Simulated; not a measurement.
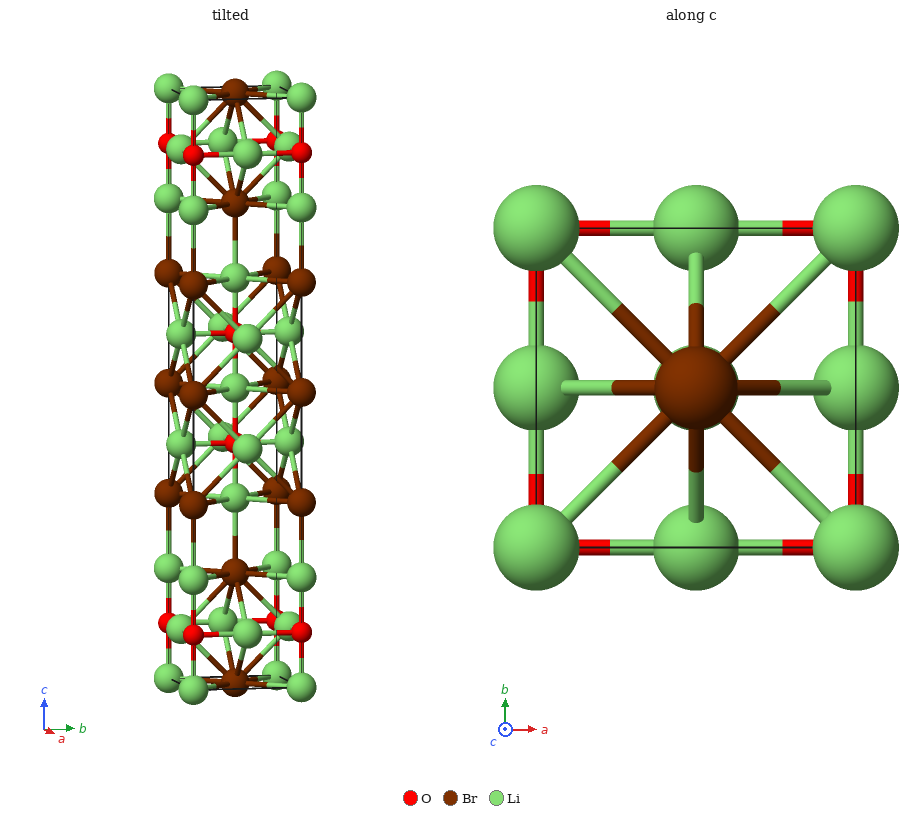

A ball-and-stick picture of a crystal structure, seen slightly off an axis and along the c axis. The conventional unit cell is outlined; an atom on or near a face, edge or corner is repeated at each equivalent position. Cell: a = 4.09 Å, b = 4.09 Å, c = 21.93 Å, α = 90.00°, β = 90.00°, γ = 90.00°.

About the cell: it is a structure as deposited in the Crystallography Open Database, scaled to 104.5 % of the listed volume, and it is unrelaxed. The program was used for an electronic-structure calculation on it.

### Explain the picture.

The material is Li7Br3O2. It belongs to space group I4/mmm (No. 139) and has a body-centred tetragonal lattice. The cell has 24 atoms, namely 14 Li, 6 Br, 4 O. O bonds to six Li in an octahedral arrangement at about 2.0 Å. Br takes two kinds of site: 4e with nine Li at about 2.8 to 2.9 Å; 2b with twelve Li in a cuboctahedral arrangement at about 2.9 Å. The bonds build a three-dimensional framework.

The calculation: DFT, PAW plane waves, r2SCAN, with E_cut = 500 eV, k-points about 0.26 Å⁻¹ apart, Methfessel-Paxton smearing of 0.055 eV, no spin polarisation.

### Predict the gap.

An insulator at this level, with a gap of 4.56 eV on the k-mesh.

### Give the Bader charge of each element.

Li +0.90 e; Br -0.94 e; O -1.74 e.

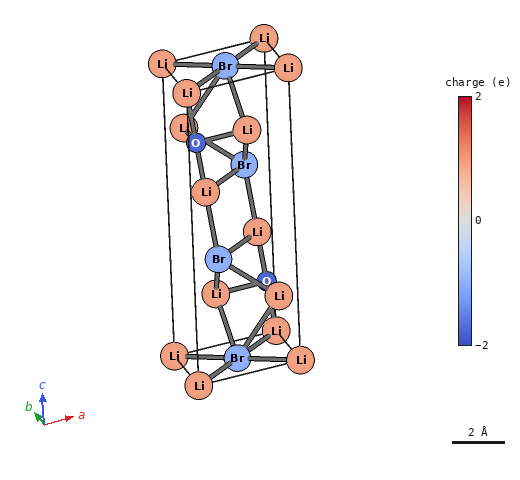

The atoms coloured by those charges. The run's cell of 12 atoms is drawn, so axes and origin can differ from the first picture.

### Has the structure come to rest?

No. The largest force is 0.58 eV/Å, on Li. The pressure is -4.0 GPa, so the cell would contract.

The run behind this (12 atoms in its input) took 1.7 min (wall time) on one thread (processor not recorded). The program was a development build.
